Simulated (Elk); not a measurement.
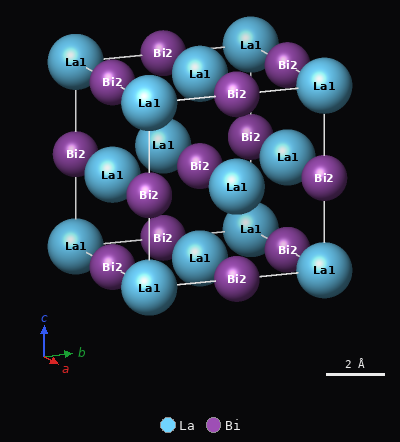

*The structure as given in the input (spheres-only view of the cell 4 times as large as that of the calculation, set on its symmetry axes, seen slightly off an axis; atoms are numbered from 1 in the order of the input).*

**Run report: LaBi, single-point calculation**

- system: LaBi (Fm-3m, 2 atoms in the cell)
- method: DFT, LDA (Perdew-Wang), all-electron APW+lo, Dirac cores, scalar-relativistic bands; ground state, no spin polarisation (Elk 11.2.3 (patched build))

The structure derives from an entry of the Crystallography Open Database.

Standard output:
```
┌─────────────────────────────────┐
│ Elk code version 11.2.3 started │
└─────────────────────────────────┘

┌──────────────────┐
│ Current task : 0 │
└──────────────────┘

Warning(gndstate): core states of species 1 leak from the muffin-tin :   0.2247696493E-03

Warning(gndstate): core states of species 2 leak from the muffin-tin :   0.6988460837E-03

┌──────────────────┐
│ Elk code stopped │
└──────────────────┘
```

INFO.OUT (set-up, first and last loops):
```
┌─────────────────────────┐
│ Elk code version 11.2.3 │
└─────────────────────────┘

All units are atomic (Hartree, Bohr, etc.)

┌─────────────────────────────────────────────────┐
│ Ground-state run starting from atomic densities │
└─────────────────────────────────────────────────┘

Lattice vectors :
   0.000000000       6.203026004       6.203026004
   6.203026004       0.000000000       6.203026004
   6.203026004       6.203026004       0.000000000

Reciprocal lattice vectors :
 -0.5064613064      0.5064613064      0.5064613064
  0.5064613064     -0.5064613064      0.5064613064
  0.5064613064      0.5064613064     -0.5064613064

Unit cell volume      :    477.3542583
Brillouin zone volume :   0.5196354890

Muffin-tin inner radius fraction :   0.1000000000E-01

Nuclei treated as point charges

Species : 1 (La)
 parameters loaded from : La.in
 name : lanthanum
 nuclear charge    :   -57.00000000
 electronic charge :    57.00000000
 atomic mass :    253209.2366
 muffin-tin radius :    2.800000000
 number of radial points in muffin-tin :   1049
 inner part over the whole radius :   0.9859371872E-02
 number on inner part of muffin-tin    :    757
 approximate nuclear radius :   0.9226798129E-04
 number of mesh points to nuclear radius :    397
 atomic positions (lattice), magnetic fields (Cartesian) :
  1 :   0.00000000  0.00000000  0.00000000    0.00000000  0.00000000  0.00000000

Species : 2 (Bi)
 parameters loaded from : Bi.in
 name : bismuth
 nuclear charge    :   -83.00000000
 electronic charge :    83.00000000
 atomic mass :    380947.9285
 muffin-tin radius :    2.800000000
 number of radial points in muffin-tin :   1049
 inner part over the whole radius :   0.9974849821E-02
 number on inner part of muffin-tin    :    761
 approximate nuclear radius :   0.1052171418E-03
 number of mesh points to nuclear radius :    412
 atomic positions (lattice), magnetic fields (Cartesian) :
  1 :   0.50000000  0.50000000  0.50000000    0.00000000  0.00000000  0.00000000

Total number of atoms per unit cell :    2
Total muffin-tin volume :    183.9046452
 ratio of muffin-tin to unit cell volume :   0.3852582060

Spin treatment :
 spin-unpolarised

Number of Bravais lattice symmetries :   48
Number of crystal symmetries         :   48
Crystal has inversion symmetry
Real symmetric eigensolver will be used

k-point grid :      8     8     8
k-point offset :    0.000000000       0.000000000       0.000000000
k-point set is reduced with full crystal symmetry group
Total number of k-points :       29

Muffin-tin radius times maximum |G+k| :    7.500000000
 using average radius
Maximum |G+k| for APW functions       :    2.678571429
Maximum (1/2)|G+k|²                   :    3.587372449
Maximum |G| for potential and density :    14.00000000
Constant for pseudocharge density :   10
 order of it for each species :   17  17
 order of it for pair densities of each species (exact exchange by exxq0 0: 18) :   11  11
Radial integration step length :    4

G-vector grid sizes :     40    40    40
Number of G-vectors :    22219

Maximum angular momentum used for
 APW functions            :    9
 outer part of muffin-tin :    7
 inner part of muffin-tin :    2

Total nuclear charge    :   -140.0000000
Total core charge       :    114.0000000
Total valence charge    :    26.00000000
Total excess charge     :    0.000000000
Total electronic charge :    140.0000000

Effective Wigner radius, rₛ :   0.9337014904

Number of empty states         :     10
Total number of valence states :     24
Total number of core states    :    114

Third-order local-orbitals added for an l without core states : T
Total number of local-orbitals :     42

Exchange-correlation functional :      3     0     0
 Perdew-Wang/Ceperley-Alder, Phys. Rev. B 45, 13244 (1992)
 gradient requirement :    0
 local density approximation (LDA)

Smearing type :    3
 Fermi-Dirac
Smearing width :   0.1000000000E-02
Effective electronic temperature (K) :    315.7750248

Mixing type :    3
 Broyden mixing, J. Phys. A: Math. Gen. 17, L317 (1984)

Kohn-Sham potential initialised from atomic data

┌──────────────────────────────┐
│ Self-consistent loop started │
└──────────────────────────────┘

┌─────────────────┐
│ Loop number : 1 │
└─────────────────┘

Energies :
 Fermi                       :     0.10652867460536
 sum of occupied eigenvalues :     -18622.164780969
 electron kinetic            :      34307.351404866
 core electron kinetic       :      34104.298587674
 Coulomb                     :     -63784.531351984
 Coulomb potential           :     -52139.654044425
 nuclear-nuclear             :     -2288.8983629305
 electron-nuclear            :     -70887.845841762
 Hartree                     :      9392.2128527086
 Madelung                    :     -37714.704329772
 xc potential                :     -789.86214140947
 exchange                    :     -570.53508833148
 correlation                 :     -14.258331699347
 electron entropic           :    -0.30687420261352E-04
 total energy                :     -30061.973397836

Charges :
 core                        :    114.0000000
 valence                     :    26.00000000
 interstitial                :    3.907532168
 muffin-tins (core leakage)
  species : 1 (La)
   atom 1                    :    54.48791814     (  0.2255728215E-03)
  species : 2 (Bi)
   atom 1                    :    81.60454969     (  0.7285987019E-03)
 total in muffin-tins        :    136.0924678
 total calculated charge     :    139.9985658
 total charge                :    140.0000000
 error                       :   0.1434171827E-02

[... loops left out ...]

┌──────────────────┐
│ Loop number : 15 │
└──────────────────┘

Energies :
 Fermi                       :     0.23072032779417
 sum of occupied eigenvalues :     -18606.314518311
 electron kinetic            :      34309.747947289
 core electron kinetic       :      34105.524450341
 Coulomb                     :     -63786.294277001
 Coulomb potential           :     -52139.753410209
 nuclear-nuclear             :     -2288.8983629305
 electron-nuclear            :     -70891.321927475
 Hartree                     :      9393.9260134046
 Madelung                    :     -37716.417571897
 xc potential                :     -776.30905539116
 exchange                    :     -570.58729634199
 correlation                 :     -14.258913164862
 electron entropic           :    -0.43301896711511E-04
 total energy                :     -30061.392582521

Charges :
 core                        :    114.0000000
 valence                     :    26.00000000
 interstitial                :    3.938570644
 muffin-tins (core leakage)
  species : 1 (La)
   atom 1                    :    54.52539957     (  0.2247696493E-03)
  species : 2 (Bi)
   atom 1                    :    81.53602979     (  0.6988460837E-03)
 total in muffin-tins        :    136.0614294
 total calculated charge     :    139.9986201
 total charge                :    140.0000000
 error                       :   0.1379883169E-02

┌──────────────────────────────┐
│ Self-consistent loop stopped │
└──────────────────────────────┘

Warning : core states of species 1 leak from the muffin-tin :   0.2247696493E-03

Warning : core states of species 2 leak from the muffin-tin :   0.6988460837E-03

Wrote STATE.OUT
```

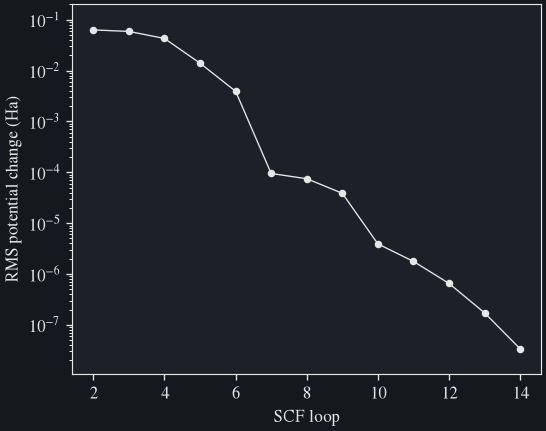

*Convergence of the self-consistent field: RMS potential change against the SCF loop.*

The residual falls at every step.

This output came from the following input.

The input (elk.in):
```
tasks
  0

xctype
  3

rgkmax
  7.5

gmaxvr
  14.0

lmaxapw
  9

lmaxo
  7

lmaxi
  2

nrmtscf
  1.5

lradstp
  4

nempty
  5

epspot
  1e-06

epsengy
  0.0001

maxscl
  150

swidth
  0.001

sppath
  './'

avec
  0.00000000000 6.20302600408 6.20302600408
  6.20302600408 0.00000000000 6.20302600408
  6.20302600408 6.20302600408 0.00000000000

atoms
  2
  'La.in'
  1
  0.000000000000 0.000000000000 0.000000000000   0.000 0.000 0.000
  'Bi.in'
  1
  0.500000000000 0.500000000000 0.500000000000   0.000 0.000 0.000

ngridk
  8 8 8
```

Launched with:
```bash
OMP_NUM_THREADS=1 elk
```

Key numbers:

| quantity | value |
| --- | --- |
| outcome | converged |
| space group (tolerance 0.01 Å) | Fm-3m (225) |
| total energy | −30061.392583 hartree |
| Fermi energy | 0.230720 hartree |
| hardware | 1 thread of Intel Xeon (Sapphire Rapids), 64 GiB of memory available, shared host |
| wall time | 13 s |
| peak memory | 0.08 GiB |

Notes:

The program warns: core states of species 1 leak from the muffin-tin; core states of species 2 leak from the muffin-tin. Spin–orbit coupling is left out, which matters for Bi.
